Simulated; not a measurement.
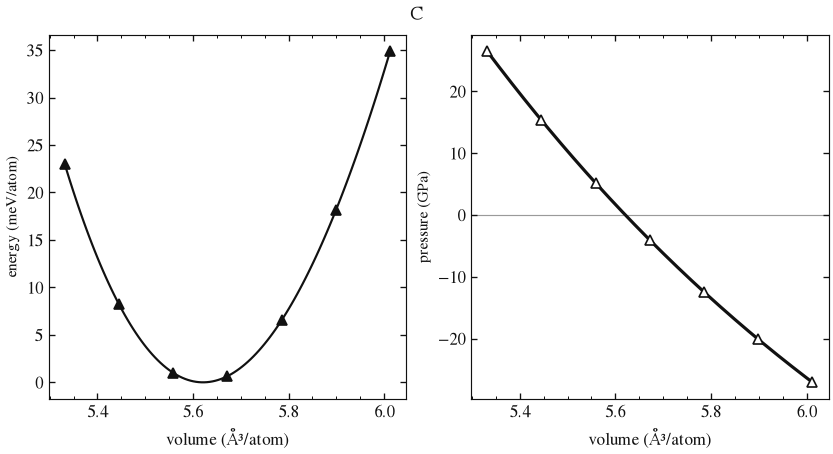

The plot gives the computed energy and pressure against volume for C, space group P6_3/mmc (No. 194).

Starting cell:
```yaml
crystal:
  lattice:
    - [2.52210, 0.00000, 0.00000]
    - [-1.26105, 2.18420, 0.00000]
    - [0.00000, 0.00000, 8.23710]
  atoms:
    - { symbol: C, position: [0.66667, 0.33333, 0.84375] }
    - { symbol: C, position: [0.33333, 0.66667, 0.34375] }
    - { symbol: C, position: [0.66667, 0.33333, 0.65625] }
    - { symbol: C, position: [0.33333, 0.66667, 0.15625] }
    - { symbol: C, position: [0.00000, 0.00000, 0.90625] }
    - { symbol: C, position: [0.00000, 0.00000, 0.40625] }
    - { symbol: C, position: [0.00000, 0.00000, 0.59375] }
    - { symbol: C, position: [0.00000, 0.00000, 0.09375] }
```

Method: plane-wave DFT, no spin polarisation; energies at scaled volumes of the given cell, shape and fractions fixed, counted from the fit's minimum, third-order Birch-Murnaghan fit. Level: r2SCAN with D4.

```
       setting        value
        k mesh      12×12×4
   occupations  Fermi–Dirac
smearing width      0.05 eV
    potentials   built-in PAW
   wave cutoff       500 eV
density cutoff      2000 eV
```

Question: How stiff is the solid, and where is its volume at rest?

Answer: A third-order Birch–Murnaghan fit gives V0 = 5.62 Å³/atom, B0 = 456 GPa and B′ = 3.7.

Question: How does the pressure vary with volume?

Answer: It falls from 26.49 GPa at volume 5.3317 Å³/atom to −27.09 GPa at 6.0124 Å³/atom, and changes sign near 5.62 Å³/atom.

Limits of the calculation: the atomic fractions, and in a volume scan the shape, are frozen while scaling, which makes layered, chain and framework solids too stiff.

The computed values:

| volume (Å³/atom) | energy (meV/atom) | pressure (GPa) |
| --- | --- | --- |
| 5.3317 | 22.95 | 26.49 |
| 5.4452 | 8.20 | 15.34 |
| 5.5586 | 1.00 | 5.18 |
| 5.6720 | 0.65 | −4.06 |
| 5.7855 | 6.55 | −12.47 |
| 5.8989 | 18.13 | −20.12 |
| 6.0124 | 34.88 | −27.09 |

The r2SCAN+D4 equation of state behind this (8 atoms in its input) took 39 s of wall time on 2 threads of Arm Neoverse V1. The host was shared with other jobs. The program was a development build.
